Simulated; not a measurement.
```
CELL_PARAMETERS angstrom
3.20570 0.00000 0.00000
-1.60285 2.77622 0.00000
0.00000 0.00000 10.46108
ATOMIC_POSITIONS crystal
Mg 0.00000 0.00000 0.00000
Mg 0.66667 0.33333 0.33333
Mg 0.33333 0.66667 0.66667
O 0.33333 0.66667 0.09552
O 0.00000 0.00000 0.42885
O 0.66667 0.33333 0.76218
O 0.33333 0.66667 0.23782
O 0.00000 0.00000 0.57115
O 0.66667 0.33333 0.90448
```

Space group R-3m; a cell that goes back to a database of computed crystals (as listed there, or changed since), not necessarily the ambient phase; not relaxed (largest force 0.4 eV/Å); computed pressure about −10 GPa in this cell.

All numbers below come from an electronic-structure code, DFT LDA, scalar-relativistic, plane waves, PAW.

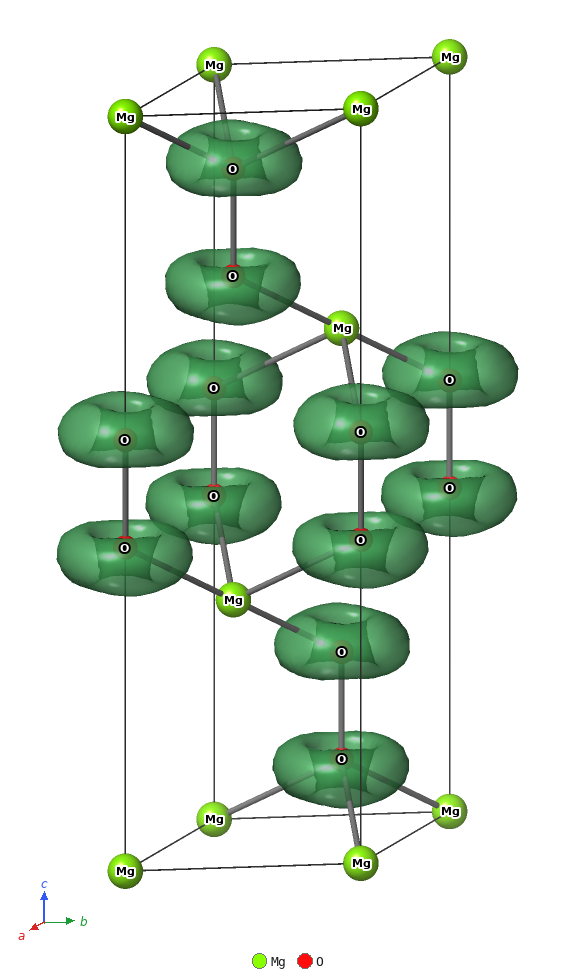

MgO2. Isosurface of the ELF at 0.8 (green), seen slightly off an axis. Only the valence region is drawn (cores and ρ < 0.01 e/Å³ removed). Sticks mark near contacts.

Core electrons are frozen (PAW), and the valence fields are smoothed inside the atomic spheres.

### Where are the electrons localised?

The surface consists of six regions wrapped around O (the valence shell of each), counted in one cell of 9 atoms. Any copies at cell faces, edges or corners count once. Profiles from the grid: O–O (1.49 Å): the ELF peaks at about 0.70 between the atoms. Mg–O (2.10 Å): the ELF peaks at about 0.90 in the valence shell of O, 0.6 Å from its nucleus, and is about 0.35 at the midpoint: a closed-shell, largely ionic contact.

### Does the calculation give a band gap?

It is gapped, with a Kohn–Sham gap of 2.2 eV on the k-point mesh (the band edges may lie off the mesh, which would make the gap smaller).

The LDA single point behind this (3 atoms in its input) took 25 s of wall time on one thread of Intel Xeon 6975P-C (Granite Rapids), with a peak memory of 0.48 GiB. Command: `dft run input.yaml --threads 1 --pin off --max-ram 2560MiB --backend cpu --events-out ev --progress --plain --runs-dir out`. The host was shared, and the program was a development build.
